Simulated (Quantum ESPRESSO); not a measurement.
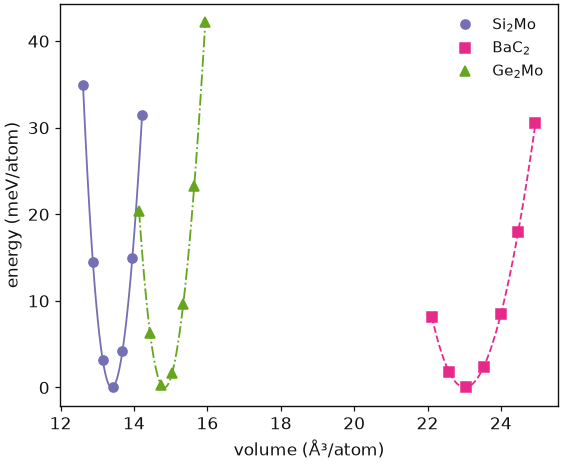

Figure. Energy against volume, with one curve for each compound, for BaC₂, Ge₂Mo and Si₂Mo (all in space group I4/mmm (No. 139)).

Settings that differ: Si2Mo: density cutoff 3810 eV, wave cutoff 952 eV, k mesh 6×6×6; BaC2: density cutoff 4790 eV, wave cutoff 1200 eV, k mesh 5×5×5; Ge2Mo: density cutoff 3810 eV, wave cutoff 952 eV, k mesh 4×4×4.

The fitted equilibrium volumes, smallest first, are Si₂Mo 13.393, Ge₂Mo 14.829, BaC₂ 23.018 Å³/atom. The fitted bulk moduli, smallest first, are BaC₂ 69.5, Ge₂Mo 185.4, Si₂Mo 219.7 GPa.

Calculation (Quantum ESPRESSO 7.5): plane-wave DFT, no spin polarisation; energies at scaled volumes of the given cell, shape and fractions fixed, counted from the fit's minimum, third-order Birch-Murnaghan fit. Level: r2SCAN.

- occupations: Fermi–Dirac
- smearing width: 0.05 eV
- potentials: SG15 PBE 1.2

Note: coarse k mesh (Si2Mo, Ge2Mo); potentials made for another functional; the atomic fractions, and in a volume scan the shape, are frozen while scaling, which makes layered, chain and framework solids too stiff.

Wall times with 3 atoms in the input: r2SCAN single point (6 runs), 3 to 3.8 min each on 2 MPI ranks; r2SCAN equation of state (3 runs), 23 to 25 min each on 2 to 4 MPI ranks. They ran on Arm Neoverse V2. This isn't a like-for-like benchmark. The hosts were shared with other jobs, which can slow a run.
